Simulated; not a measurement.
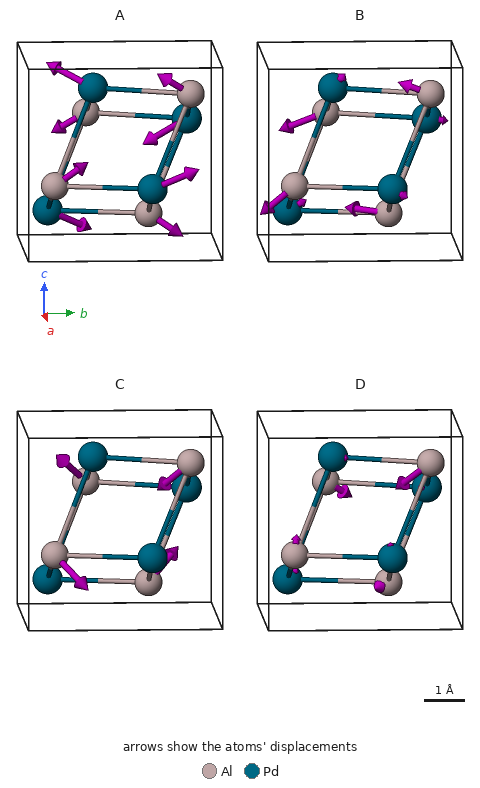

Four optical modes of a crystal of AlPd at the zone centre, in no order (one member of each degenerate set). The purple arrows are the displacements of the atoms (eigenvector over the root of the mass), of arbitrary overall length and sign. The picture is a ball-and-stick view of the cell of the calculation, seen from a free direction.

Method: DFT PBE, scalar-relativistic, plane waves, PAW. (plane-wave cutoff 420 eV; k-point mesh 8 × 8 × 8; occupations fermi dirac; smearing width 0.15 eV; no spin polarisation)

The frequencies depend somewhat on the k-mesh and the smearing.

Question: Rank the modes by frequency, softest first.

Answer: A (125 cm⁻¹), B (230 cm⁻¹), C (286 cm⁻¹), D (325 cm⁻¹). A, E: Atoms of one kind move against one another, with no net shift of any sublattice; the kinetic energy is shared as Pd 88 %, Al 12 %. B, T: The kinetic energy is shared as Al 78 %, Pd 22 %. C, A: The Pd atoms hardly move; atoms of one kind move against one another, with no net shift of their sublattice. D, T: The kinetic energy is shared as Al 91 %, Pd 9 %. The crystal is metallic in this run.

The PBE phonon run behind this needed 8.4 min of wall time on one thread of Intel Xeon 6975P-C (Granite Rapids), with a peak memory of 1.9 GiB. Launch command: `dft run input.yaml --threads 1 --pin off --max-ram 2560MiB --backend cpu --events-out ev --progress --plain --runs-dir out`. The host was shared, so the time is rough. The program was a development build.
